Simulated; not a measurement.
## BaIrO$_{3}$: a failed or faulty run and its cure

System: BaIrO$_{3}$ (5 atoms in the cell, total charge +6).
Method of run 1: DFT, PBEsol, plane waves, PAW, no spin polarisation.

The structure derives from an entry of the Crystallography Open Database. Some settings of this run were made unusual or wrong on purpose. Text and figures count atoms from 1; the logs count them from 0 in places.

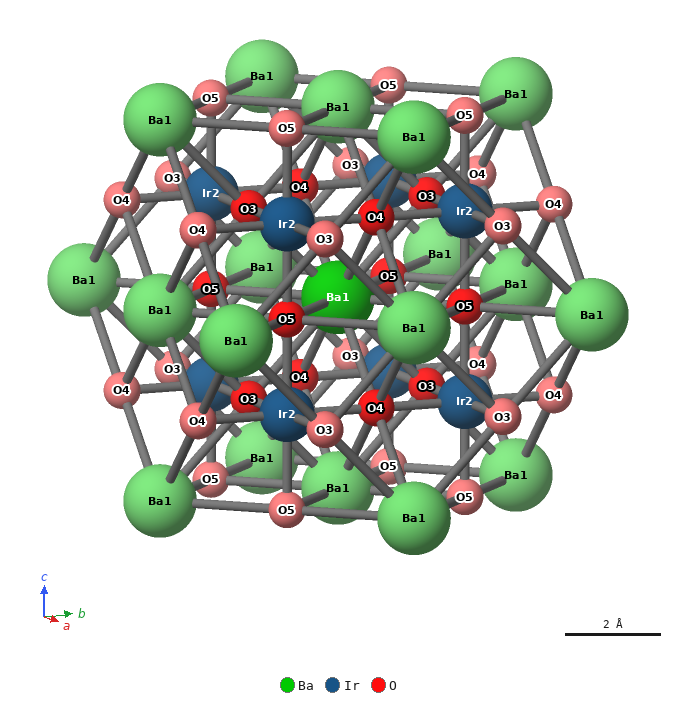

The input geometry (ball-and-stick view of the cell of the calculation, seen slightly off an axis; neighbours outside the cell are drawn fainter; atoms are numbered from 1 in the order of the input).

**Input, run 1**
```yaml
crystal:
  lattice:
    - [4.1009, 0.0, 0.0]
    - [0.0, 4.1009, 0.0]
    - [0.0, 0.0, 4.1009]
  atoms:
    - { symbol: Ba, position: [0.5, 0.5, 0.5] }
    - { symbol: Ir, position: [0.0, 0.0, 0.0] }
    - { symbol: O, position: [0.5, 0.0, 0.0] }
    - { symbol: O, position: [0.0, 0.5, 0.0] }
    - { symbol: O, position: [0.0, 0.0, 0.5] }
kpoints:
  mp_grid: { grid: [7, 7, 7] }
  band_path:
    path:
      - [0.0, 0.0, 0.0]
      - [0.0, 0.5, 0.0]
      - [0.5, 0.5, 0.0]
      - [0.0, 0.0, 0.0]
      - [0.5, 0.5, 0.5]
      - [0.0, 0.5, 0.0]
      - [0.5, 0.5, 0.5]
      - [0.5, 0.5, 0.0]
    npoints: 5
scf:
  occupations: { method: fermi_dirac, width: 0.05 }
  max_iter: 100
hamiltonian:
  xc: pbesol
  pseudopotentials: { kind: paw }
output:
  forces: true
  stress: true
  eigenvalues: true
  efg: { contact_densities: true }
total_charge: 6
```

Launched with:
```bash
dft run input.yaml --threads 2 --pin off --max-ram 5120MiB --backend cpu --events-out ev --progress --plain --runs-dir out
```

Hardware: 2 threads of Intel Xeon @ 2.70GHz, 189 GiB of memory available, shared host.

**Output, shortened to warnings, some set-up lines, iterations and results (run 1)**
```
Basis set: ecut = 420 eV, 1357 PW (Γ), exchange–correlation on 60×60×60 points (8 copies of the dense FFT grid, shifted against one another)
Symmetry: 48 space group operations
k-points: 20 of 343
Initial density: superposition of atomic densities (neutral atoms scaled as one to the charged cell's electrons: chi_scale 0, normalization atom), corrected by the library's trained network
[...]
SCF iter   1: F=—  HF=-19438.240479 eV  |F-HF|=—  |Δ(HF+E_count)|=         —  Δρ=4.23e-1  dr2=1.96e2  ethr=1.77e-3  ⟨swp⟩=5.7  Hψ=2392  notcnv=0
SCF iter   2: F=—  HF=-19403.972438 eV  |F-HF|=—  |Δ(HF+E_count)|=    3.43e1  Δρ=1.90e-1  dr2=2.34e1  ethr=1.77e-3  ⟨swp⟩=3.9  Hψ=1702  notcnv=0
SCF iter   3: F=—  HF=-19402.596743 eV  |F-HF|=—  |Δ(HF+E_count)|=    1.38e0  Δρ=5.62e-2  dr2=4.38e0  ethr=1.77e-3  ⟨swp⟩=3.0  Hψ=1143  notcnv=0  defer=5
SCF iter   4: F=—  HF=-19402.358636 eV  |F-HF|=—  |Δ(HF+E_count)|=   2.38e-1  Δρ=4.95e-2  dr2=1.76e0  ethr=1.77e-3  ⟨swp⟩=2.0  Hψ=1147  notcnv=0  defer=1
SCF iter   5: F=—  HF=-19402.240521 eV  |F-HF|=—  |Δ(HF+E_count)|=   1.18e-1  Δρ=1.76e-2  dr2=1.99e-1  ethr=1.77e-3  ⟨swp⟩=6.3  Hψ=3454  notcnv=0  defer=9
SCF iter   6: F=—  HF=-19402.231614 eV  |F-HF|=—  |Δ(HF+E_count)|=   8.91e-3  Δρ=4.01e-3  dr2=1.10e-2  ethr=5.10e-4  ⟨swp⟩=2.3  Hψ=1280  notcnv=0  defer=54
SCF iter   7: F=—  HF=-19402.233980 eV  |F-HF|=—  |Δ(HF+E_count)|=   2.37e-3  Δρ=6.32e-4  dr2=3.05e-4  ethr=2.83e-5  ⟨swp⟩=2.0  Hψ=880  notcnv=0  defer=54
SCF iter   8: F=—  HF=-19402.234201 eV  |F-HF|=—  |Δ(HF+E_count)|=   2.21e-4  Δρ=6.36e-5  dr2=2.06e-6  ethr=7.82e-7  ⟨swp⟩=2.0  Hψ=945  notcnv=0  defer=54
SCF iter   9: F=—  HF=-19402.234157 eV  |F-HF|=—  |Δ(HF+E_count)|=   4.42e-5  Δρ=3.40e-5  dr2=7.62e-7  ethr=5.28e-9  ⟨swp⟩=2.0  Hψ=951  notcnv=0  defer=54
SCF iter  10: F=-19402.234157 eV  HF=-19402.234157 eV  |F-HF|=7.86e-8  |Δ(HF+E_count)|=   6.86e-9  Δρ=8.80e-6  dr2=8.76e-8  ethr=2.56e-10  ⟨swp⟩=9.9  Hψ=3172  notcnv=0
SCF 1 converged in 10 iterations: F = -19402.234157 eV  dr2 = 8.76e-8
NSCF: frozen V_eff on 36 k-points
SCF converged after 10 iterations
Free energy (F): -19402.234157 eV
Harris-Foulkes:  -19402.234157 eV  (|F-HF|=7.86e-8)
Internal energy: -19402.159542 eV  (E = F + TS)
E sigma→0 (E₀):  -19402.196850 eV
Entropy (-TS):   -0.074615 eV (-14.923 meV/atom)
Fermi energy:    7.045785 eV
--- Per-component energies (eV) ---
  E_band       = -410.156476
  E_kinetic    = 1163.998606
  E_local      = -3009.889518  (includes V_loc(G=0)·N_el)
  E_nonlocal   = 253.943793
  E_hartree    = 1074.435041
  E_xc         = -577.598946
  E_vxc        = -619.017504  (∫ρ·V_xc dr)
  E_paw        = -14660.986135  (= ΣΔE_a)
  E_vpaw       = -348.059242  (= ΣTr[D̂ρ^β])
  E_aug_tail   = 0.006218  (compensation charges beyond the density's cutoff)
  E_ewald      = -3646.591183
  E_core_change = 0.522582  (= ΣΔE_core)
  E_smearing   = -0.074615  (= −TS)
  E_closure    = -0.000000  (closes the sum)
  E_deformation_potential = 127.216727  (in the stress; not in F)
  Σ components = -19402.234157   (vs F -19402.234157, Δ=0.00e0)
--- Forces (eV/Å), atoms counted from 1 ---
  atom   1  Ba     0.00000000    -0.00000000     0.00000000
  atom   2  Ir    -0.00000000     0.00000000     0.00000000
  atom   3  O     -0.00000000    -0.00000000     0.00000000
  atom   4  O      0.00000000     0.00000000    -0.00000000
  atom   5  O      0.00000000     0.00000000     0.00000000
  max |Σ_I F_I| component: 2.70e-29 eV/Å
--- Stress (GPa, compression-positive) ---
       28.624147       0.000000       0.000000
       -0.000000      28.624147       0.000000
        0.000000       0.000000      28.624147
  P = ⅓ Tr σ = 28.6241 GPa (286.241 kbar)
--- PAW observables at the nuclei: V_zz in 10²¹ V/m², potentials from the cell's mean, atoms counted from 1 ---
  atom   1  Ba V_zz =    -0.000000   η = 0.0000   by run symmetry: forbidden
            electrostatic potential = -9630.834526 V   contact ρ = 2062629.718931 e/Å³
  atom   2  Ir V_zz =    -0.000000   η = 0.0000   by run symmetry: forbidden
            electrostatic potential = -15772.687480 V   contact ρ = 11151998.327926 e/Å³
  atom   3  O  V_zz =    -1.203527   η = 0.0000   by run symmetry: allowed
            electrostatic potential = -621.739592 V   contact ρ = 2153.268329 e/Å³
  atom   4  O  V_zz =    -1.203527   η = 0.0000   by run symmetry: allowed
            electrostatic potential = -621.739592 V   contact ρ = 2153.268329 e/Å³
  atom   5  O  V_zz =    -1.203527   η = 0.0000   by run symmetry: allowed
            electrostatic potential = -621.739592 V   contact ρ = 2153.268329 e/Å³
```

Diagnose this run and give a change of the input that cures it.

This input holds a deliberate fault: a charge that the system can't hold (`total_charge`). So large a charge makes the cell unphysical, and its energy depends on the uniform background. The program still converged; that alone doesn't make its numbers results for the intended system. The program warns: the field gradients leave out spin–orbit coupling.

A run of the same system that converges differs from this input as follows (lines with − go, lines with + come):
```diff
-  max_iter: 100
-total_charge: 6
```

**Output, shortened to warnings, some set-up lines, iterations and results (run 2)**
```
Basis set: ecut = 420 eV, 1357 PW (Γ), exchange–correlation on 60×60×60 points (8 copies of the dense FFT grid, shifted against one another)
Symmetry: 48 space group operations
k-points: 20 of 343
Initial density: superposition of atomic densities (neutral atoms: chi_scale 0, normalization atom), corrected by the library's trained network
[...]
SCF iter   1: F=—  HF=-19344.338867 eV  |F-HF|=—  |Δ(HF+E_count)|=         —  Δρ=1.90e-2  dr2=1.98e-1  ethr=1.77e-3  ⟨swp⟩=7.3  Hψ=2648  notcnv=0
SCF iter   2: F=—  HF=-19344.297182 eV  |F-HF|=—  |Δ(HF+E_count)|=   4.17e-2  Δρ=8.05e-3  dr2=3.88e-2  ethr=4.39e-4  ⟨swp⟩=2.7  Hψ=1241  notcnv=0  defer=7
SCF iter   3: F=—  HF=-19344.288108 eV  |F-HF|=—  |Δ(HF+E_count)|=   9.07e-3  Δρ=1.59e-3  dr2=1.15e-3  ethr=8.61e-5  ⟨swp⟩=2.0  Hψ=901  notcnv=0  defer=7
SCF iter   4: F=—  HF=-19344.287894 eV  |F-HF|=—  |Δ(HF+E_count)|=   2.14e-4  Δρ=2.94e-4  dr2=1.00e-4  ethr=2.56e-6  ⟨swp⟩=2.5  Hψ=962  notcnv=0  defer=7
SCF iter   5: F=—  HF=-19344.287883 eV  |F-HF|=—  |Δ(HF+E_count)|=   1.09e-5  Δρ=1.54e-4  dr2=1.43e-5  ethr=2.23e-7  ⟨swp⟩=2.1  Hψ=862  notcnv=0  defer=7
SCF iter   6: F=—  HF=-19344.287815 eV  |F-HF|=—  |Δ(HF+E_count)|=   6.80e-5  Δρ=2.89e-5  dr2=1.39e-6  ethr=3.18e-8  ⟨swp⟩=2.2  Hψ=936  notcnv=0  defer=7
SCF iter   7: F=-19344.287815 eV  HF=-19344.287815 eV  |F-HF|=5.75e-9  |Δ(HF+E_count)|=   3.17e-7  Δρ=5.66e-6  dr2=2.19e-8  ethr=2.22e-10  ⟨swp⟩=6.8  Hψ=2950  notcnv=0
SCF 1 converged in 7 iterations: F = -19344.287815 eV  dr2 = 2.19e-8
NSCF: frozen V_eff on 36 k-points
SCF converged after 7 iterations
Free energy (F): -19344.287815 eV
Harris-Foulkes:  -19344.287815 eV  (|F-HF|=5.75e-9)
Internal energy: -19344.244708 eV  (E = F + TS)
E sigma→0 (E₀):  -19344.266261 eV
Entropy (-TS):   -0.043107 eV (-8.621 meV/atom)
Fermi energy:    12.484324 eV
--- Per-component energies (eV) ---
  E_band       = -242.893094
  E_kinetic    = 1308.951614
  E_local      = -3162.738536  (includes V_loc(G=0)·N_el)
  E_nonlocal   = 279.447049
  E_hartree    = 1209.968478
  E_xc         = -649.125427
  E_vxc        = -712.144182  (∫ρ·V_xc dr)
  E_paw        = -14684.686683  (= ΣΔE_a)
  E_vpaw       = -376.355161  (= ΣTr[D̂ρ^β])
  E_aug_tail   = 0.007399  (compensation charges beyond the density's cutoff)
  E_ewald      = -3646.591183
  E_core_change = 0.522582  (= ΣΔE_core)
  E_smearing   = -0.043107  (= −TS)
  E_closure    = -0.000000  (closes the sum)
  Σ components = -19344.287815   (vs F -19344.287815, Δ=0.00e0)
--- Forces (eV/Å), atoms counted from 1 ---
  atom   1  Ba     0.00000000    -0.00000000    -0.00000000
  atom   2  Ir    -0.00000000     0.00000000     0.00000000
  atom   3  O      0.00000000    -0.00000000    -0.00000000
  atom   4  O      0.00000000     0.00000000    -0.00000000
  atom   5  O      0.00000000     0.00000000     0.00000000
  max |Σ_I F_I| component: 2.73e-29 eV/Å
--- Stress (GPa, compression-positive) ---
      -11.324514      -0.000000       0.000000
        0.000000     -11.324514       0.000000
        0.000000       0.000000     -11.324514
  P = ⅓ Tr σ = -11.3245 GPa (-113.245 kbar)
--- PAW observables at the nuclei: V_zz in 10²¹ V/m², potentials from the cell's mean, atoms counted from 1 ---
  atom   1  Ba V_zz =    +0.000000   η = 0.0000   by run symmetry: forbidden
            electrostatic potential = -9629.405697 V   contact ρ = 2062631.050823 e/Å³
  atom   2  Ir V_zz =    +0.000000   η = 0.0000   by run symmetry: forbidden
            electrostatic potential = -15781.140887 V   contact ρ = 11151919.726914 e/Å³
  atom   3  O  V_zz =   +15.462968   η = 0.0000   by run symmetry: allowed
            electrostatic potential = -628.667276 V   contact ρ = 2143.563888 e/Å³
  atom   4  O  V_zz =   +15.462968   η = 0.0000   by run symmetry: allowed
            electrostatic potential = -628.667276 V   contact ρ = 2143.563888 e/Å³
  atom   5  O  V_zz =   +15.462968   η = 0.0000   by run symmetry: allowed
            electrostatic potential = -628.667276 V   contact ρ = 2143.563888 e/Å³
```

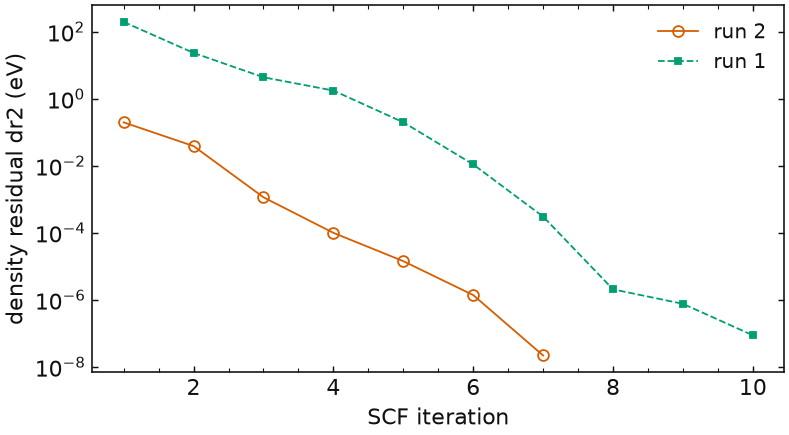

Convergence of the two runs: density residual dr2 against the SCF iteration. Run 2 takes 7 iterations in all, and run 1 takes 10.

**The two runs side by side**

| quantity | run 1 | run 2 |
| --- | --- | --- |
| outcome | converged | converged |
| free energy per atom (eV) | −3880.4468 | −3868.8576 |
| energy per atom, smearing taken to zero (eV) | −3880.4394 | −3868.8533 |
| pressure (GPa) | 28.62 | −11.32 |
| largest force (eV/Å) | 0.000 | 0.000 |
| SCF iterations | 10 | 7 |
| irreducible k-points | 20 | 20 |
| plane waves at Γ | 1357 | 1357 |
| wall time (shared host) | 6.7 s | 7.3 s |

The total energies belong to different systems, so their difference says nothing on which is more stable or more accurate. The pressure goes from 28.62 to −11.32 GPa. A charged cell is computed with a uniform neutralising background, so its energy and pressure depend on the cell and aren't those of a real crystal. The SCF takes 7 iterations against 10.

Notes on run 2: Warnings of the run: the field gradients leave out spin–orbit coupling. Spin–orbit coupling is left out, which matters for Ir. The cell holds an odd number of electrons but the run has no spin polarisation. The cell is under a tension of 11.3 GPa at this level, so it is not at its volume of zero pressure.
